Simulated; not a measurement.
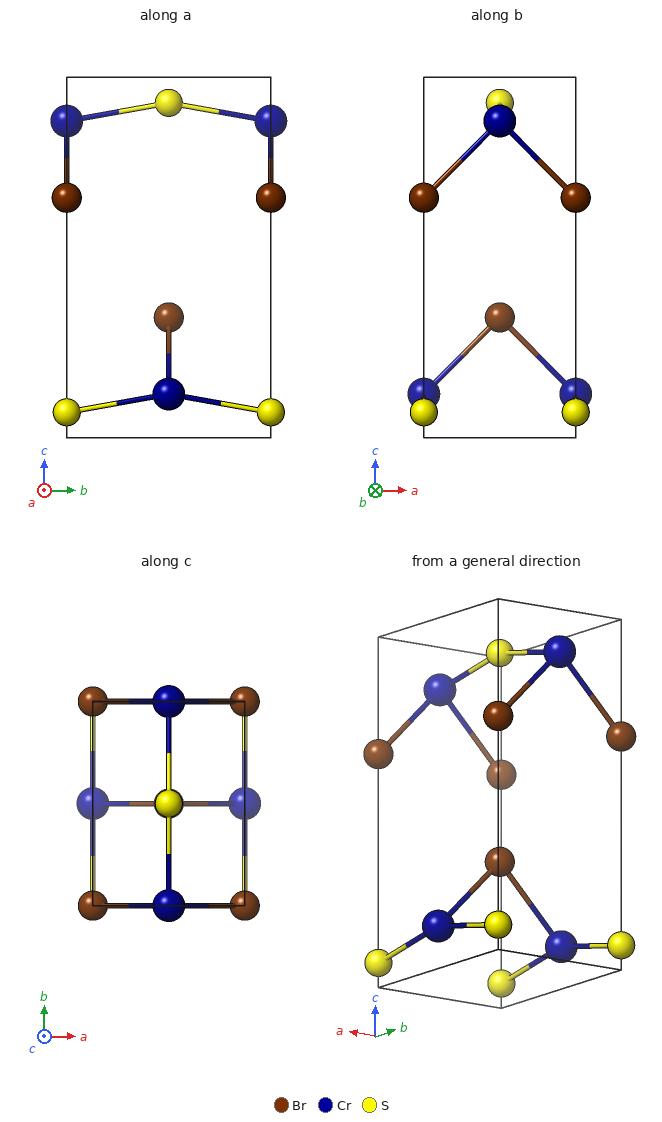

Ball-and-stick representation of a periodic structure, projected along the a axis, along the b axis, along the c axis and from a general direction. The lines enclose the conventional unit cell; boundary atoms appear with their images.

The box has a = 3.54 Å, b = 4.76 Å, c = 8.40 Å, α = 90.00°, β = 90.00°, γ = 90.00°.

Bonding distances used: Br–Cr up to 3.17 Å, Cr–S up to 3.01 Å (cut-off distances).

> What ratio of elements does the structure have?

CrSBr. The cell holds 2 Cr, 2 S, 2 Br, counting shared atoms by their share.

> Determine the space group.

Pmmn (No. 59), with Br on 2a, Cr on 2b and S on 2a.

> What are the neighbours of Br?

Each Br has two Cr in a bent arrangement at about 2.5 Å.

> Does the bonding give isolated units, chains, sheets or a framework?

The contacts within bonding distance build CrSBr layers parallel to (001).

The structure was taken from a structure listed in the Materials Project. Earlier steps of the study, as a rule a relaxation of our own, may have changed the cell and positions, so they can lie some per cent off the listed ones. It went into a calculation with the program.

A run of the r2SCAN single point behind this (6 atoms in its input) took 58 s (wall time) on 4 threads of Arm Neoverse V2, with a peak memory of 1.1 GiB. Command: `dft run input.yaml --threads 4 --pin off --max-ram 7168MiB --backend cpu --events-out ev --progress --plain --runs-dir out`. The host was shared, so the time is rough. The program was a development build.
